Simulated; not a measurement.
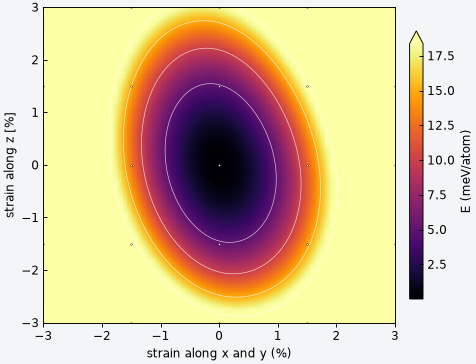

Ta₂O₅ (P2/m, No. 10; 7 atoms in the cell). The cell is strained homogeneously, by one strain along x and y and another along z, with fractional coordinates fixed. Coordinates scanned: (1) strain along x and y; (2) strain along z. The grid has 5 × 5 points. Points are written as (first, second). Energies: meV/atom, counted from the lowest grid point. Computed with DFT PBEsol, scalar-relativistic, plane waves, PAW. Settings: cutoff 420 eV, k-mesh 8×8×4 in the order of the run's cell vectors, gaussian smearing 0.05 eV, no spin polarisation.

In the figure: a smooth colour map with a few white contour lines, dots at the grid points, one colour for all values above the top of the scale. Between grid points the surface is interpolated.

Estimate the clamped-ion elastic constants that this map fixes.

Answer. With the cell volume of 96.4 Å³, the curvatures of the interpolated surface at its minimum give C₁₁ + C₂₂ + 2C₁₂ ≈ 1300 GPa, C₃₃ ≈ 530 GPa and C₁₃ + C₂₃ ≈ 147 GPa (clamped ions, Cartesian axes of the cell). A stretch of 1 % along z with free sides (kept equal in x and y) would change the in-plane lengths by about −0.11 %.
